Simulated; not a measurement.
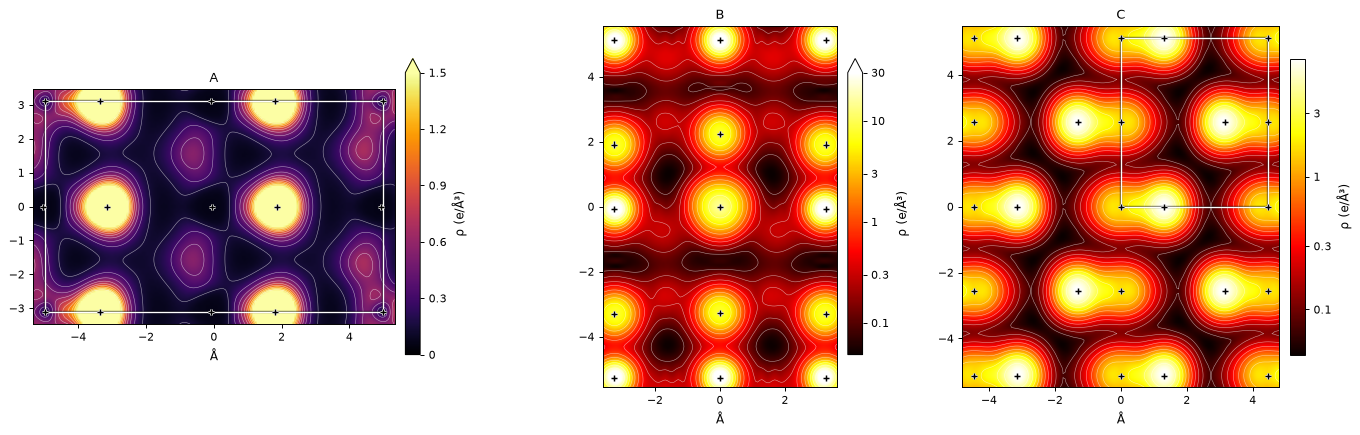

The valence pseudo-density of 3 systems, each on a plane through atoms (crosses mark nuclei in the plane).

Level of theory: DFT, PBE, plane-wave PAW, default files, scalar-relativistic.

System 1: Al₁₅BN₁₆ (cell with a defect), the (11̄0) plane of the calculation cell. Computed pressure about −2 GPa in this cell.

System 2: EuZn₁₅O₁₆ (cell with a defect), the (010) plane of the calculation cell. Computed pressure about 10 GPa in this cell; no Hubbard U on the f states and no spin–orbit coupling; spin-polarised.

```xyz
32
Lattice="6.4986 0.0000 0.0000 -3.2493 5.6280 0.0000 0.0000 0.0000 10.4114" Properties=species:S:1:pos:R:3 pbc="T T T"
Eu    0.0000    1.8760    2.6613
Zn    0.0000    1.8760    7.8001
Zn   -1.6148    4.6956    2.5893
Zn   -1.6537    4.6732    7.7987
Zn    3.2493    1.8647    2.5893
Zn    3.2493    1.9095    7.7987
Zn    1.6148    4.6956    2.5893
Zn    1.6537    4.6732    7.7987
Zn    1.6528    0.9217   10.3041
Zn    1.6679    0.9130    5.2949
Zn    0.0000    3.7845   10.3041
Zn    0.0000    3.8019    5.2949
Zn    4.8458    0.9217   10.3041
Zn    4.8307    0.9130    5.2949
Zn    3.2493    3.7520    0.0206
Zn    3.2493    3.7520    5.1535
O     1.7670    0.8558    1.8532
O     1.6391    0.9296    7.2514
O     0.0000    3.9164    1.8532
O     0.0000    3.7687    7.2514
O     4.7315    0.8558    1.8532
O     4.8595    0.9296    7.2514
O     3.2493    3.7520    2.0049
O     3.2493    3.7520    7.1233
O     0.0000    1.8760    4.9087
O     0.0000    1.8760    9.8057
O    -1.6118    4.6974    4.5707
O    -1.6551    4.6724    9.7581
O     3.2493    1.8611    4.5707
O     3.2493    1.9111    9.7581
O     1.6118    4.6974    4.5707
O     1.6551    4.6724    9.7581
```

System 3: Li₂CO₃, the (010) plane of the conventional cell. Space group P6₃/mcm; not relaxed (largest force 0.5 eV/Å); computed pressure about 11 GPa in this cell.

```xyz
12
Lattice="4.4568 0.0000 0.0000 -2.2284 3.8597 0.0000 0.0000 0.0000 5.1254" Properties=species:S:1:pos:R:3 pbc="T T T"
Li    0.0000    2.5731    0.0000
Li    2.2284    1.2866    2.5627
Li    2.2284    1.2866    0.0000
Li    0.0000    2.5731    2.5627
C     0.0000    0.0000    1.2813
C     0.0000    0.0000    3.8441
O     1.2974    0.0000    1.2813
O     0.6487    1.1236    3.8441
O    -0.6487    1.1236    1.2813
O     3.1594    0.0000    3.8441
O     1.5797    2.7361    1.2813
O    -1.5797    2.7361    3.8441
```

Which map belongs to which system?

Panel A is system 1, Al₁₅BN₁₆: the plane holds B, Al and N. B–N (1.62 Å): the density is about 1.2 e/Å³ at the midpoint. Panel B is system 2, EuZn₁₅O₁₆: the plane holds Eu, Zn and O. Zn–O (1.96 Å): ρ at the midpoint is about 0.61 e/Å³. Panel C is system 3, Li₂CO₃: the plane holds C and O. C–O (1.30 Å): the density is about 2.8 e/Å³ at the midpoint.

Timing: 3 timed runs behind this (inputs of 12 to 32 atoms) took 6.7 s to 3.7 min of wall time each, on 1 to 4 threads of Arm Neoverse V1. Launch command of the longest: `dft run input.yaml --threads 4 --pin off --max-ram 8192MiB --backend cpu --events-out ev --progress --plain --runs-dir out`. The hosts were shared, so the times are rough. The program was a development build.
